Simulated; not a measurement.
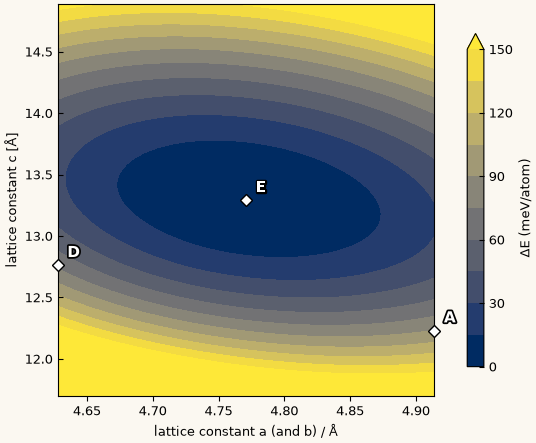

Al2O3 (R-3, No. 148; 10 atoms in the cell). The energy is mapped over the lattice constants a and c of the conventional cell. The first coordinate is: lattice constant a (and b); the second: lattice constant c. Nothing is relaxed (fractional coordinates fixed). The grid has 7 × 7 points. All energies are given in meV/atom relative to the lowest grid point. Level of theory: DFT LDA, scalar-relativistic, plane waves, PAW. Settings: cutoff 520 eV, k-mesh 6×6×6, gaussian smearing 0.05 eV, no spin polarisation.

Drawn: filled contours, one colour for all values above the top of the scale, lettered points. Between grid points the surface is interpolated.

### Rank the lettered points by energy, lowest first.

E (0 meV/atom), D (72 meV/atom), A (91 meV/atom).

PAW datasets: the set soft_1.

Run time: a run of the calculation behind this (10 atoms in its input) took 8.6 min (wall time) on 2 threads of Arm Neoverse N1. The host was shared, so the time is rough. The program was a development build.
